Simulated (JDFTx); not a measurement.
**A series of single points on Pt**

System: Pt (Im-3m, 1 atom in the cell).
Method: Kohn-Sham DFT of a periodic cell, PBE, PseudoDojo-SR-PBE-0.5-standard, no spin polarisation (JDFTx 1.7.0 (patched build)).

The 7 runs differ only in the geometry, by an even scaling of the cell at fixed fractional positions. The structure derives from a Materials Project entry.

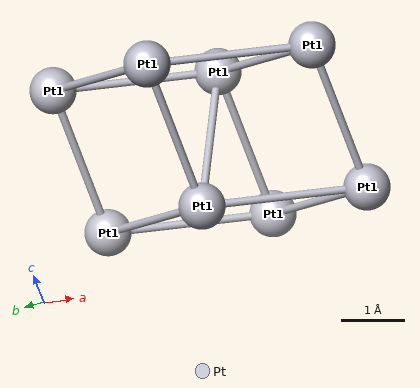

Figure 1. The structure of run 4 (ball-and-stick view of the cell of the calculation, seen at an oblique angle; atoms are numbered from 1 in the order of the input).

### Input of run 4
```
lattice \
   -2.9937419212     2.9937419212     2.9937419212 \
    2.9937419212    -2.9937419212     2.9937419212 \
    2.9937419212     2.9937419212    -2.9937419212
coords-type Lattice
ion Pt     0.0000000000     0.0000000000     0.0000000000 1

ion-species pseudo/Pt.upf
elec-cutoff 42
elec-ex-corr gga-PBE
kpoint-folding 12 12 12
elec-smearing Fermi 0.0018374661
elec-n-bands 15
electronic-SCF nIterations 100 energyDiffThreshold 1e-09
electronic-minimize nIterations 30 energyDiffThreshold 1e-7
forces-output-coords Cartesian

dump-name run.$VAR
dump End Ecomponents EigStats BandEigs Kpoints Forces Stress
```

Command:
```bash
jdftx -c 1 -i Pt.in -o Pt.out
```

Lattice vectors (Å) and fractional positions of run 4:
```
  -1.584220    1.584220    1.584220
   1.584220   -1.584220    1.584220
   1.584220    1.584220   -1.584220
Pt  0.000000  0.000000  0.000000
```

Run 3 differs from it as follows:
```diff
-   -2.9937419212     2.9937419212     2.9937419212 \
-    2.9937419212    -2.9937419212     2.9937419212 \
-    2.9937419212     2.9937419212    -2.9937419212
+   -2.9736490880     2.9736490880     2.9736490880 \
+    2.9736490880    -2.9736490880     2.9736490880 \
+    2.9736490880     2.9736490880    -2.9736490880
```

### Results, with one run withheld

```csv
run,volume per atom (Å³),"free energy per atom, from the lowest run given (meV)",pressure (GPa)
1,14.950,36.63,15.12
2,15.268,13.02,8.75
3,15.586,?,?
4,15.904,0.00,−1.82
5,16.222,7.94,−6.15
6,16.540,23.93,−9.94
7,16.858,46.96,−13.26
```

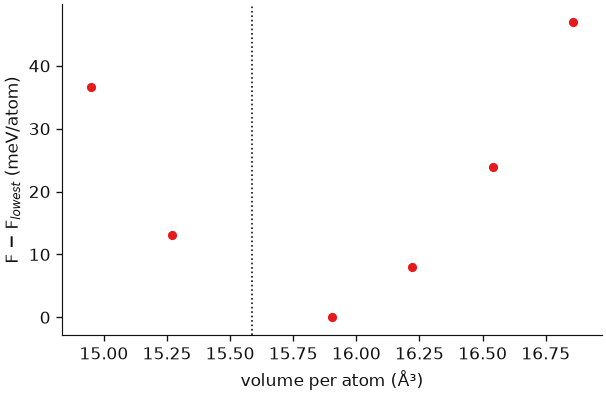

Figure 2. Free energy per atom of the runs given; the dotted line marks run 3.

Estimate the energy of run 3 from the others.

A cubic polynomial in V^(−2/3) (the Birch–Murnaghan form), fitted to the 6 runs given, misses them by at most 0.02 meV per atom. With x = V^(−2/3) − 0.15793 Å⁻², it reads F = 0.38019 − 2076.2 x + 1.0426e+06 x² + 4.8181e+06 x³ (meV per atom). At run 3 it gives 1.28 meV per atom, and the run itself gives 1.28. The slope of the fit gives a pressure −dF/dV of 3.16 GPa there, and the run prints 3.12 GPa. The fit has its minimum at 15.785 Å³ per atom, where V d²F/dV² gives 241 GPa: the bulk modulus at this level, since symmetry fixes the shape and the positions.

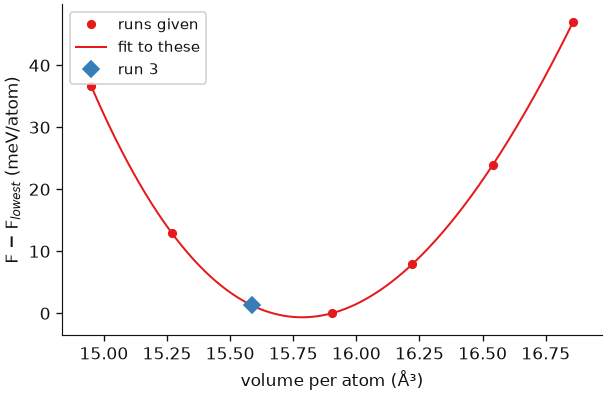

Figure 3. The fit and the withheld run.

### Some lines of the output (run 3)
```
[...]
unit cell volume = 105.179
     Etot =     -121.1684214130441291
        F =     -121.1686405837670435
	HOMO-LUMO gap: +0.003304
	Optical gap  : +0.005685 at state 70 ( [ +0.416667 +0.500000 +0.500000 ] spin 0 )
```

Notes: Spin–orbit coupling is left out, which matters for Pt.

Timing: 7 timed runs behind this (PBE equation of state) took 36 to 40 s of wall time each (median 37 s), on one thread of Arm Neoverse V1. The hosts were shared with other jobs, which can slow a run.
